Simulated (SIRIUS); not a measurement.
**A series of single points on WC**

System: WC (P-6m2, 2 atoms in the cell).
Method: Kohn-Sham DFT of a periodic cell, PBEsol, dojo-sr-pbesol-0.4.1-standard, no spin polarisation (SIRIUS 7.12.0).

The 7 runs differ only in the geometry, by an even scaling of the cell at fixed fractional positions. The structure derives from an entry of the Crystallography Open Database.

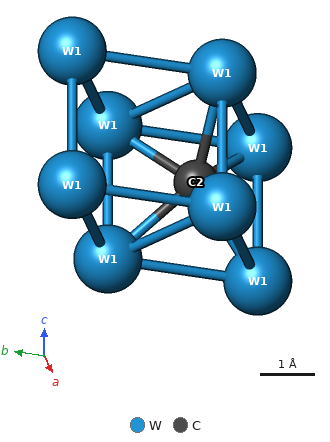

Figure 1. The structure of run 4 (ball-and-stick view of the cell of the calculation, seen at an oblique angle; atoms are numbered from 1 in the order of the input). An atom can appear more than once, as a periodic image.

### Input of run 4
```
{
  "control": {
    "processing_unit": "cpu",
    "verbosity": 2,
    "num_bands_to_print": 16,
    "print_forces": true,
    "print_stress": true
  },
  "parameters": {
    "electronic_structure_method": "pseudopotential",
    "xc_functionals": ["XC_GGA_X_PBE_SOL", "XC_GGA_C_PBE_SOL"],
    "gk_cutoff": 9.1,
    "pw_cutoff": 18.2,
    "ngridk": [10, 10, 9],
    "shiftk": [0, 0, 0],
    "smearing": "fermi_dirac",
    "smearing_width": 0.0018374661,
    "num_bands": 16,
    "num_mag_dims": 0,
    "num_dft_iter": 100,
    "energy_tol": 1e-08,
    "density_tol": 1e-06
  },
  "iterative_solver": {
    "type": "davidson",
    "min_tolerance": 1e-10
  },
  "mixer": {
    "type": "anderson",
    "beta": 0.7,
    "max_history": 8
  },
  "settings": {
    "tol_ne": 1e-10,
    "pseudo_grid_cutoff": 6.5
  },
  "unit_cell": {
    "lattice_vectors": [
      [5.492488981225, 0.0, 0.0],
      [-2.746244490612, 4.756634987748, 0.0],
      [0.0, 0.0, 5.360397125113]
    ],
    "atom_coordinate_units": "lattice",
    "atom_types": ["W", "C"],
    "atom_files": {
      "W": "W.json",
      "C": "C.json"
    },
    "atoms": {
      "W": [
        [0.0, 0.0, 0.0]
      ],
      "C": [
        [0.6666666667, 0.3333333333, 0.5]
      ]
    }
  }
}
```

Command:
```bash
upf_to_json W.upf
upf_to_json C.upf
OMP_NUM_THREADS=1 sirius.scf --input=sirius.json --output=out.json --task=0
```

Run 3 differs from it as follows:
```diff
-      [5.492488981225, 0.0, 0.0],
-      [-2.746244490612, 4.756634987748, 0.0],
-      [0.0, 0.0, 5.360397125113]
+      [5.455625528306, 0.0, 0.0],
+      [-2.727812764153, 4.724710301174, 0.0],
+      [0.0, 0.0, 5.324420221521]
```

### Results, with one run withheld

```csv
run,volume per atom (Å³),"free energy per atom, from the lowest run given (meV)",pressure (GPa)
1,9.754,40.03,24.98
2,9.961,14.36,14.61
3,10.169,?,?
4,10.376,0.00,−3.12
5,10.584,8.88,−10.67
6,10.791,27.04,−17.45
7,10.999,53.54,−23.55
```

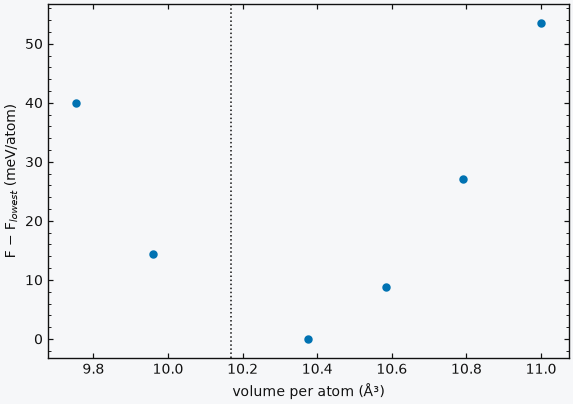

Figure 2. Free energy per atom of the runs given; the dotted line marks run 3.

What should run 3 give?

A cubic polynomial in V^(−2/3) (the Birch–Murnaghan form), fitted to the 6 runs given, misses them by at most 0.03 meV per atom. With x = V^(−2/3) − 0.20995 Å⁻², it reads F = 0.39297 − 1736.1 x + 6.6399e+05 x² + 5.8758e+05 x³ (meV per atom). At run 3 it gives 1.41 meV per atom, and the run itself gives 1.44. The slope of the fit gives a pressure −dF/dV of 5.36 GPa there, and the run prints 5.28 GPa. The two needn't agree exactly: the fit is approximate, and the printed stress carries an error of its own. The fit has its minimum at 10.299 Å³ per atom, where V d²F/dV² gives 411 GPa. Cell shape and fractional positions are held, so this is the stiffness under even scaling; the relaxed bulk modulus wasn't computed.

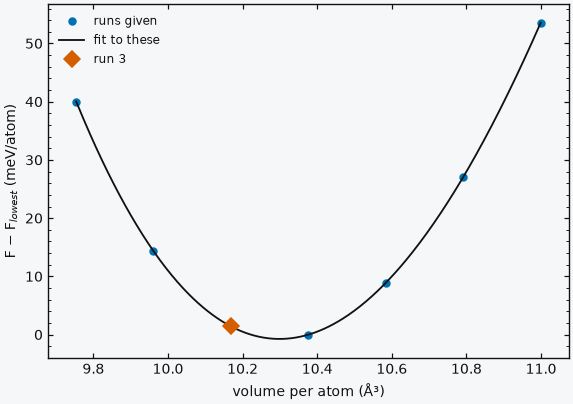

Figure 3. The fit and the withheld run.

### Some lines of the output (run 3)
```
[...]
[find] Total energy                   :     -81.85405035 (Ha),    -163.70810071 (Ry)
[find] Free energy (E-TS)             :     -81.85411735 (Ha),    -163.70823471 (Ry)
[find] Efermi                         :       0.76673647
[find] Total energy                   :     -81.85405043 (Ha),    -163.70810087 (Ry)
[find] Free energy (E-TS)             :     -81.85411739 (Ha),    -163.70823478 (Ry)
[find] Efermi                         :       0.76674110
[find] Total energy                   :     -81.85405044 (Ha),    -163.70810089 (Ry)
[find] Free energy (E-TS)             :     -81.85411740 (Ha),    -163.70823480 (Ry)
[find] Efermi                         :       0.76674022
[find] Total energy                   :     -81.85405045 (Ha),    -163.70810090 (Ry)
[find] Efermi                         :       0.76674016
[find] Free energy (E-TS)             :     -81.85411740 (Ha),    -163.70823481 (Ry)
[find] Efermi                         :       0.76674007
[find] Efermi                         :       0.76674014
```

Notes: Spin–orbit coupling is left out, which matters for W.

Time and hardware: 7 timed runs behind this (PBEsol single point; inputs of 2 atoms) took 22 to 26 s of wall time each (median 22 s), on one thread of AMD EPYC 9R45 (Zen 5). The hosts were shared with other jobs.
